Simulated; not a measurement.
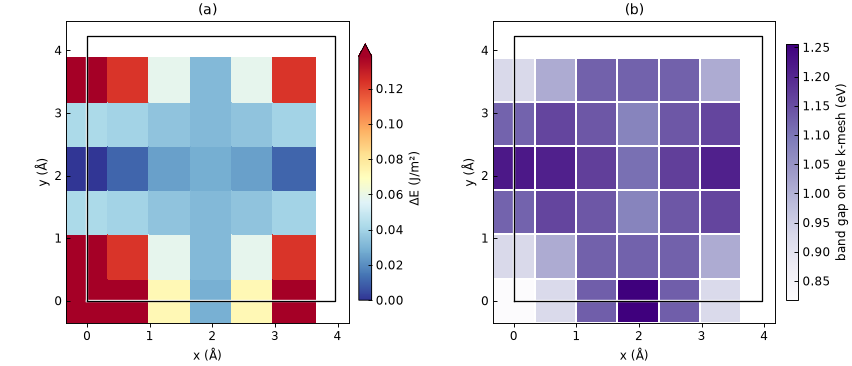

A bilayer of two GeSe sheets (8 atoms in the cell). The upper layer of a bilayer is slid over the lower one; relaxed at each slide: nothing; the origin of the map has Se6 above Se3; the distance between the facing planes is held at 3.11 Å. Places are given modulo a cell vector. The map is drawn in real space over the plane of the slide. Grid: 6 × 6 points; 16 points were computed and 20 follow by symmetry. Energies are in J/m², from the lowest grid point. At a held distance the lowest stacking need not be the one that binds best once the distance relaxes. Method: DFT PBE+D3(BJ), scalar-relativistic, plane waves, PAW. Settings: cutoff 420 eV, k-mesh 7×6×1, gaussian smearing 0.05 eV, no spin polarisation.

Panel (a) is the energy; panel (b) is the computed band gap on the k-mesh, in eV.

The picture shows one coloured cell a grid point, the outline of one cell of the plane, one colour for all values above the top of the scale.

Q: How does the band gap on the k-mesh vary over the map, and what is it at the lowest grid point?

A: It runs from 0.82 eV at (0/6, 0/6) of the cell vectors to 1.26 eV at (3/6, 0/6) of the cell vectors. At the lowest grid point, (0/6, 3/6) of the cell vectors, it is 1.22 eV.

```csv
"second ↓, first →",0/6,1/6,2/6,3/6,4/6,5/6
5/6,0.93,1.01,1.13,1.12,1.13,1.01
4/6,1.12,1.16,1.14,1.08,1.14,1.16
3/6,1.22,1.21,1.17,1.11,1.17,1.21
2/6,1.12,1.16,1.14,1.08,1.14,1.16
1/6,0.93,1.01,1.13,1.12,1.13,1.01
0/6,0.82,0.93,1.13,1.26,1.13,0.93
```

PAW datasets: the set soft_1.

Time and hardware: the run behind this (8 atoms in its input) needed 9 min of wall time on 2 threads of Arm Neoverse V2. Launch command: `dft run input.yaml --threads 2 --pin off --max-ram 6144MiB --backend cpu --events-out ev --progress --plain --runs-dir out`. The host was shared, and the program was a development build.
